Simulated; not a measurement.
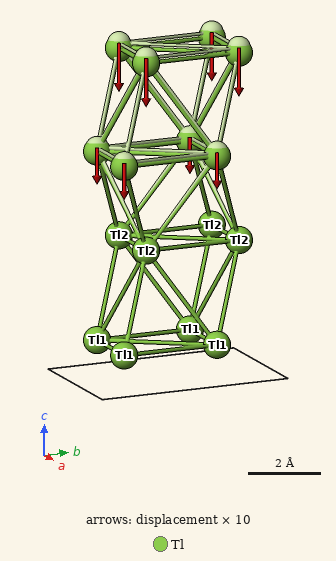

This is a constrained relaxation of a slab of composition Tl (cut from the P6_3/mmc phase). The starting structure is drawn faded, the final one solid; red arrows show the displacements, magnified 10 times.

Style: ball-and-stick. Shown: the 2 × 2 repeat of the cell, outlined in the plane, without the vacuum, slightly off an axis.

Case: clean slab, lower half held. The slab is the (0 0 1) face of Tl. 2 atoms are held fixed.

Computed with DFT PBEsol, scalar-relativistic, plane waves, PAW.

The input:
```yaml
crystal:
  lattice:
    - [3.5018736786, 0.0, 0.0]
    - [-1.7509368393, 3.0327115666, 0.0]
    - [0.0, 0.0, 25.0910024653]
  atoms:
    - { symbol: Tl, position: [0.6666666667, 0.3333333333, 0.3387668552] }
    - { symbol: Tl, position: [0.3333333333, 0.6666666667, 0.4462556184] }
    - { symbol: Tl, position: [0.6666666667, 0.3333333333, 0.5537443816] }
    - { symbol: Tl, position: [0.3333333333, 0.6666666667, 0.6612331448] }
basis:
  ecutwfc: 420
kpoints:
  mp_grid: { grid: [9, 9, 1] }
hamiltonian:
  xc: pbesol
scf:
  occupations: { method: gaussian, width: 0.1 }
output:
  forces: true
  eigenvalues: true
relax:
  adjacent_minimum: "off"
  f_tol: 0.03
  max_steps: 70
  constraints: [{ sites: [0, 1] }]
efield:
  axis: 3
  dipole_correction: true
```

Describe the change and its energy.

The energy falls by 11.1 meV per cell of the calculation in 2 geometry steps. The largest force component left free by the constraints goes from 0.12 to 0.0028 eV/Å. Tl4 moves most: 0.14 Å along the normal (−c). The lattice vectors keep their values. Near-neighbour distances that change, for instance: Tl2–Tl3 3.371 → 3.288 Å, Tl3–Tl4 3.371 → 3.344 Å. The run took about 20 core-seconds on a shared host.

Hardware: one thread of Intel Xeon Platinum 8488C (Sapphire Rapids). The machine was shared with other jobs. The program was a development build.
